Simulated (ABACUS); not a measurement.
Electronic-structure run, with input and output: InPd (part 1 of 2)

The run: band-structure run of InPd (Pm-3m, 2 atoms in the cell). Method and program: Kohn-Sham DFT of a periodic cell, PBE, SPMS ONCV 1.0 PBE, no spin polarisation (ABACUS 3.10.1).

The structure derives from a Materials Project entry.

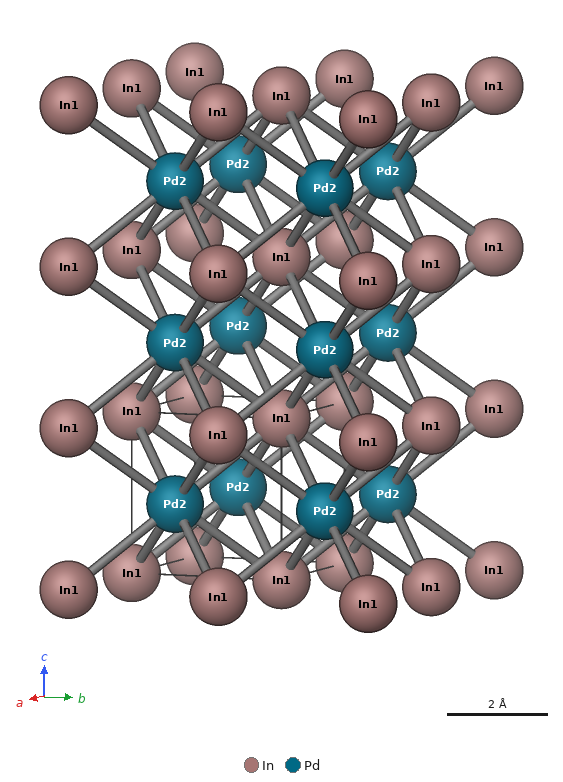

*The structure (ball-and-stick view of the cell of the calculation, repeated 2 × 2 × 3, seen slightly off an axis; atoms are numbered from 1 in the order of the input).*

Near neighbours in the crystal (not all of them lie inside the picture): In has 8 Pd at 2.83 Å; Pd has 8 In at 2.83 Å.

Input
```
INPUT_PARAMETERS
suffix              InPd
calculation         scf
basis_type          lcao
pseudo_dir          ./
orbital_dir         ./
symmetry            1
dft_functional      pbe
ecutwfc             100
pseudo_rcut         7
nspin               1
nbands              26
ks_solver           genelpa
smearing_method     fd
smearing_sigma      0.00367493
scf_thr             1e-07
scf_nmax            100
mixing_type         broyden
mixing_beta         0.7
cal_force           1
cal_stress          1
out_mul             1
out_chg             1
```

File STRU
```
ATOMIC_SPECIES
In 114.8180 49_In_13_2.5_3.1_pbe_n_v1.0.upf
Pd 106.4200 46_Pd_18_1.9_2.2_pbe_n_v1.0.upf

NUMERICAL_ORBITAL
In_confined-atom_8au_2s2p2d.orb
Pd_confined-atom_7au_3s2p2d1f.orb

LATTICE_CONSTANT
1.8897261246

LATTICE_VECTORS
3.2718847800 0.0000000000 0.0000000000
0.0000000000 3.2718847800 0.0000000000
0.0000000000 0.0000000000 3.2718847800

ATOMIC_POSITIONS
Cartesian

In
0.0
1
0.0000000000 0.0000000000 0.0000000000 1 1 1

Pd
0.0
1
1.6359423900 1.6359423900 1.6359423900 1 1 1
```

File KPT
```
K_POINTS
0
Gamma
7 7 7 0 0 0
```

Hardware: 4 threads of AMD EPYC (Zen 3), 32 GiB of memory available, shared host.

Command:
```bash
OMP_NUM_THREADS=1 mpirun -np 4 abacus > log
```

The program's output
```
ABACUS v3.10.1

               Atomic-orbital Based Ab-initio Computation at UStc

 ------------------------------------------------------------------------------------

 READING GENERAL INFORMATION
                           global_out_dir = OUT.InPd/
                           global_in_card = INPUT
                               pseudo_dir = ./
                              orbital_dir = ./
                                    DSIZE = 4
                                    GSIZE = 1

 READING UNITCELL INFORMATION
                                    ntype = 2
                  lattice constant (Bohr) = 1.88973
              lattice constant (Angstrom) = 1

 READING ATOM TYPE 1
                               atom label = In
                      L=0, number of zeta = 2
                      L=1, number of zeta = 2
                      L=2, number of zeta = 2
             number of atom for this type = 1

 READING ATOM TYPE 2
                               atom label = Pd
                      L=0, number of zeta = 3
                      L=1, number of zeta = 2
                      L=2, number of zeta = 2
                      L=3, number of zeta = 1
             number of atom for this type = 1

                        TOTAL ATOM NUMBER = 2
CARTESIAN COORDINATES ( UNIT =       1.889726124600 Bohr ).
    atom                   x                   y                   z     mag                  vx                  vy                  vz
tauc_In1            0.0000000000        0.0000000000        0.0000000000  0.0000        0.0000000000        0.0000000000        0.0000000000
tauc_Pd1            1.6359423900        1.6359423900        1.6359423900  0.0000        0.0000000000        0.0000000000        0.0000000000

                          Volume (Bohr^3) = 236.369
                             Volume (A^3) = 35.0262

 Lattice vectors: (Cartesian coordinate: in unit of a_0)
             +3.27188                  +0                  +0
                   +0            +3.27188                  +0
                   +0                  +0            +3.27188
 Reciprocal vectors: (Cartesian coordinate: in unit of 2 pi/a_0)
            +0.305634                  -0                  +0
                   -0           +0.305634                  -0
                   +0                  -0           +0.305634
 The esolver type has been set to : ksdft_lcao

                PAO radial cut off (Bohr) = 7

 Read in pseudopotential file is 49_In_13_2.5_3.1_pbe_n_v1.0.upf
                     pseudopotential type = NC
          exchange-correlation functional = PBE
                 nonlocal core correction = 1
                        valence electrons = 13
                                     lmax = 2
                           number of zeta = 3
                     number of projectors = 6
                           L of projector = 0
                           L of projector = 0
                           L of projector = 1
                           L of projector = 1
                           L of projector = 2
                           L of projector = 2
                PAO radial cut off (Bohr) = 7

 Read in pseudopotential file is 46_Pd_18_1.9_2.2_pbe_n_v1.0.upf
                     pseudopotential type = NC
          exchange-correlation functional = PBE
                 nonlocal core correction = 1
                        valence electrons = 18
                                     lmax = 2
                           number of zeta = 3
                     number of projectors = 6
                           L of projector = 0
                           L of projector = 0
                           L of projector = 1
                           L of projector = 1
                           L of projector = 2
                           L of projector = 2
     initial pseudo atomic orbital number = 18

 SETUP THE ELECTRONS NUMBER
            electron number of element In = 13
      total electron number of element In = 13
            electron number of element Pd = 18
      total electron number of element Pd = 18
            AUTOSET number of electrons:  = 31
                           occupied bands = 16
                                   NLOCAL = 44
                                   NBANDS = 26
                                   NBANDS = 26
                                   NLOCAL = 44

%%%%%%%%%%%%%%%%%%%%%%%%%%%%%%%%%%%%%%%%%%%%%%%%%%%%%%%%%%%%%%%%%%%%%%%%%%%%%%%%%%%%%%%%%%%%%%%%%%%%%%%%%%
 Warning: the number of valence electrons in pseudopotential > 3 for In: [Kr] 4d10 5s2 5p1
 Warning: the number of valence electrons in pseudopotential > 10 for Pd: [Kr] 4d10
 Pseudopotentials with additional electrons can yield (more) accurate outcomes, but may be less efficient.
 If you're confident that your chosen pseudopotential is appropriate, you can safely ignore this warning.
%%%%%%%%%%%%%%%%%%%%%%%%%%%%%%%%%%%%%%%%%%%%%%%%%%%%%%%%%%%%%%%%%%%%%%%%%%%%%%%%%%%%%%%%%%%%%%%%%%%%%%%%%%

 SETUP THE PLANE WAVE BASIS
 energy cutoff for charge/potential (unit:Ry) = 400
            fft grid for charge/potential = [ 40, 40, 40 ]
                        fft grid division = [ 5, 5, 5 ]
        big fft grid for charge/potential = [ 8, 8, 8 ]
                                     nbxx = 128
                                     nrxx = 16000

 SETUP PLANE WAVES FOR CHARGE/POTENTIAL
                    number of plane waves = 31919
                         number of sticks = 1209

 PARALLEL PW FOR CHARGE/POTENTIAL
     PROC   COLUMNS(POT)             PW
        1            303           7981
        2            303           7981
        3            302           7978
        4            301           7979
 --------------- sum -------------------
        4           1209          31919
                            number of |g| = 323
                                  max |g| = 36.1506
                                  min |g| = 0

----------- Double Check Mixing Parameters Begin ------------
mixing_type: broyden
mixing_beta: 0.7
mixing_gg0: 1
mixing_gg0_min: 0.1
mixing_ndim: 8
----------- Double Check Mixing Parameters End ------------

 LATTICE VECTORS: (CARTESIAN COORDINATE: IN UNIT OF A0)
             +3.27188                  +0                  +0
                   +0            +3.27188                  +0
                   +0                  +0            +3.27188
                       right hand lattice = 1
                                   NORM_A = 3.27188
                                   NORM_B = 3.27188
                                   NORM_C = 3.27188
                           ALPHA (DEGREE) = 90
                           BETA  (DEGREE) = 90
                           GAMMA (DEGREE) = 90

 The lattice vectors have been changed (STRU_SIMPLE.cif)

(for optimal symmetric configuration:)
                             BRAVAIS TYPE = 1
                     BRAVAIS LATTICE NAME = 01. Cubic P (simple)
                                    ibrav = 1
                                    IBRAV = 1
                                  BRAVAIS = SIMPLE CUBIC
                       LATTICE CONSTANT A = 3.27188
Original cell was already a primitive cell.
                        ROTATION MATRICES = 48
              PURE POINT GROUP OPERATIONS = 48
                   SPACE GROUP OPERATIONS = 48
                              POINT GROUP = O_h
               POINT GROUP IN SPACE GROUP = O_h

 SETUP K-POINTS
                                    nspin = 1
                   Input type of k points = Monkhorst-Pack(Gamma)
                                   nkstot = 343
                       right hand lattice = 1
(for reciprocal lattice: )
                             BRAVAIS TYPE = 1
                     BRAVAIS LATTICE NAME = 01. Cubic P (simple)
                                    ibrav = 1
                       right hand lattice = 1
(for k-lattice: )
                             BRAVAIS TYPE = 1
                     BRAVAIS LATTICE NAME = 01. Cubic P (simple)
                                    ibrav = 1
                       right hand lattice = 1
                        ROTATION MATRICES = 48
                               nkstot_ibz = 20
K-POINTS REDUCTION ACCORDING TO SYMMETRY
     IBZ    DIRECT_X    DIRECT_Y    DIRECT_Z  WEIGHT  ibz2bz
       1  0.00000000  0.00000000  0.00000000  0.0029       0
       2  0.14285714  0.00000000  0.00000000  0.0175       1
       3  0.28571429  0.00000000  0.00000000  0.0175       2
       4  0.42857143  0.00000000  0.00000000  0.0175       3
       5  0.14285714  0.14285714  0.00000000  0.0350       8
       6  0.28571429  0.14285714  0.00000000  0.0700       9
       7  0.42857143  0.14285714  0.00000000  0.0700      10
       8  0.28571429  0.28571429  0.00000000  0.0350      16
       9  0.42857143  0.28571429  0.00000000  0.0700      17
      10  0.42857143  0.42857143  0.00000000  0.0350      24
      11  0.14285714  0.14285714  0.14285714  0.0233      57
      12  0.28571429  0.14285714  0.14285714  0.0700      58
      13  0.14285714  0.14285714  0.42857143  0.0700      59
      14  0.28571429  0.14285714  0.28571429  0.0700      65
      15  0.42857143  0.28571429  0.14285714  0.1399      66
      16  0.42857143  0.42857143  0.14285714  0.0700      73
      17  0.28571429  0.28571429  0.28571429  0.0233     114
      18  0.42857143  0.28571429  0.28571429  0.0700     115
      19  0.42857143  0.28571429  0.42857143  0.0700     122
      20  0.42857143  0.42857143  0.42857143  0.0233     171

                               nkstot now = 20
[... K-POINTS DIRECT COORDINATES: 20 rows ...]

           k-point number in this process = 20
       minimum distributed K point number = 20
[... stars of the k points ...]

[... K-POINTS CARTESIAN COORDINATES: 20 rows ...]

[... K-POINTS DIRECT COORDINATES: 20 rows ...]

 SETUP PLANE WAVES FOR WAVE FUNCTIONS
     energy cutoff for wavefunc (unit:Ry) = 100
              fft grid for wave functions = [ 40, 40, 40 ]
                    number of plane waves = 4945
                         number of sticks = 349

 PARALLEL PW FOR WAVE FUNCTIONS
     PROC   COLUMNS(POT)             PW
        1             88           1238
        2             87           1235
        3             87           1235
        4             87           1237
 --------------- sum -------------------
        4            349           4945

 SET NONLOCAL PSEUDOPOTENTIAL PROJECTORS
 SET NONLOCAL PSEUDOPOTENTIAL PROJECTORS
 max number of nonlocal projetors among all species is 6

 -------------------------------------------
 SELF-CONSISTENT
 -------------------------------------------

 SETUP SEARCHING RADIUS FOR PROGRAM TO SEARCH ADJACENT ATOMS
                  longest orb rcut (Bohr) = 8
   longest nonlocal projector rcut (Bohr) = 3.1
                     search radius (Bohr) = 22.2
              searching radius is (Bohr)) = 22.2
         searching radius unit is (Bohr)) = 1.89
                         PeriodicBoundary = 1
                        Radius(unit:lat0) = 11.7
                                   glayer = [ 5, 5, 5 ]
                             glayer_minus = [ 4, 4, 4 ]

Find the coordinate range of the input atom(unit:lat0).
                                  min_tau = [ -13.1, -13.1, -13.1 ]
                                  max_tau = [ 14.7, 14.7, 14.7 ]
                                BoxNumber = [ 9, 9, 9 ]

 SETUP EXTENDED REAL SPACE GRID FOR GRID INTEGRATION
                          real space grid = [ 40, 40, 40 ]
                 big cell numbers in grid = [ 8, 8, 8 ]
             meshcell numbers in big cell = [ 5, 5, 5 ]
                        extended fft grid = [ 11, 11, 11 ]
                dimension of extened grid = [ 31, 31, 31 ]
                            UnitCellTotal = 125
              Atom number in sub-FFT-grid = 2
    Local orbitals number in sub-FFT-grid = 44
                                ParaV.nnr = 40818
                                 init_chg = atomic

 LCAO ALGORITHM --------------- ION=   1  ELEC=   1--------------------------------

 Density error is 0.0766308202827
----------------------------------------------------------
     Energy           Rydberg                 eV
----------------------------------------------------------
 E_KohnSham     -389.8462277160      -5304.1300407427
 E_Harris       -399.1045194821      -5430.0955625081
 E_Fermi        1.3978075573         19.0181474861
----------------------------------------------------------

 LCAO ALGORITHM --------------- ION=   1  ELEC=   2--------------------------------

 Density error is 0.0669486241254
----------------------------------------------------------
     Energy           Rydberg                 eV
----------------------------------------------------------
 E_KohnSham     -389.9627006421      -5305.7147362013
 E_Harris       -380.8285737916      -5181.4385647787
 E_Fermi        1.2614344557         17.1626962514
----------------------------------------------------------

 LCAO ALGORITHM --------------- ION=   1  ELEC=   3--------------------------------

 Density error is 0.0057382464223
----------------------------------------------------------
     Energy           Rydberg                 eV
----------------------------------------------------------
 E_KohnSham     -390.0578966161      -5307.0099438744
 E_Harris       -389.8872268545      -5304.6878626398
 E_Fermi        1.3207102100         17.9691842622
----------------------------------------------------------

 LCAO ALGORITHM --------------- ION=   1  ELEC=   4--------------------------------

 Density error is 0.00271152093745
----------------------------------------------------------
     Energy           Rydberg                 eV
----------------------------------------------------------
 E_KohnSham     -390.0580623861      -5307.0121992908
 E_Harris       -390.3476374725      -5310.9520704638
 E_Fermi        1.3223822957         17.9919341561
----------------------------------------------------------

 LCAO ALGORITHM --------------- ION=   1  ELEC=   5--------------------------------

 Density error is 0.000900136691722
----------------------------------------------------------
     Energy           Rydberg                 eV
----------------------------------------------------------
 E_KohnSham     -390.0582076874      -5307.0141762162
 E_Harris       -389.9424115729      -5305.4386892522
 E_Fermi        1.3196456899         17.9547007238
----------------------------------------------------------

 LCAO ALGORITHM --------------- ION=   1  ELEC=   6--------------------------------

 Density error is 4.99895154754e-05
----------------------------------------------------------
     Energy           Rydberg                 eV
```
